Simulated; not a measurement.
Start from this file.

```xyz
6
Lattice="4.8714 0.0000 0.0000 0.0000 4.8714 0.0000 0.0000 0.0000 6.5449" Properties=species:S:1:pos:R:3 pbc="T T T"
Ca    0.0000    0.0000    0.0000
Cl    0.0000    2.4357    4.9087
Cl    2.4357    0.0000    4.9087
Ca    2.4357    2.4357    3.2725
Cl    2.4357    0.0000    1.6362
Cl    0.0000    2.4357    1.6362
```

**Work out the structure from the coordinates.**

This is CaCl$_{2}$. Space group: I4/mmm (No. 139). Lattice: body-centred tetragonal. Content of the cell: 2 Ca, 4 Cl (Z = 2). Each Ca atom is coordinated by eight Cl in a cubic arrangement at 2.93 Å. Cl bonds to four Ca in a tetrahedral arrangement at 2.93 Å. The bonds build a three-dimensional framework.

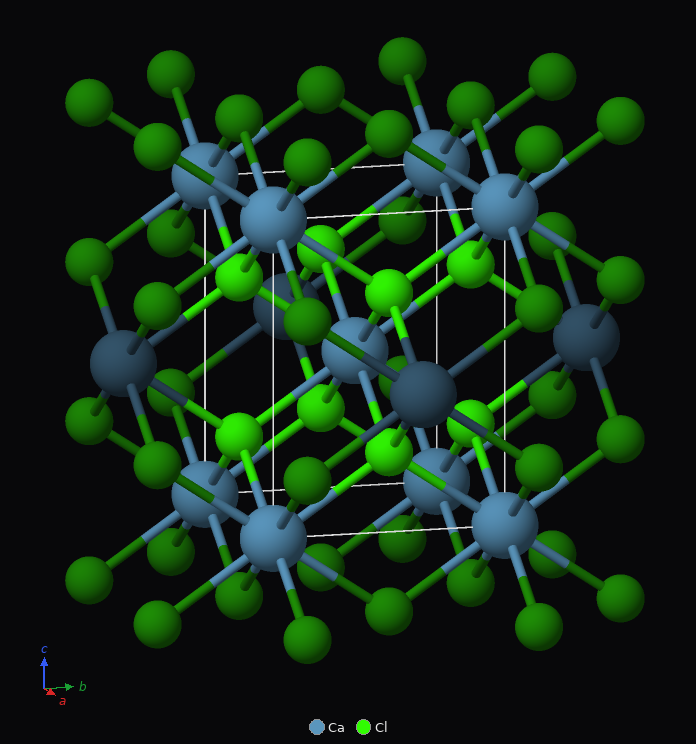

Ball-and-stick drawing of the structure, looking slightly off an axis. Lines trace the edges of the conventional unit cell. Outside the box, the atoms bonded to those within are drawn, in fainter colours. Colours: calcium blue, chlorine green.

Starting structure: a structure listed in the Materials Project. It was relaxed with DFT PBEsol, scalar-relativistic, plane waves, PAW under a constraint or pressure on the cell, so some stress remains.

Timing: the PBEsol cell relaxation behind this (6 atoms in its input) took 28 s (wall time) on one thread (processor not recorded). The program was a development build.
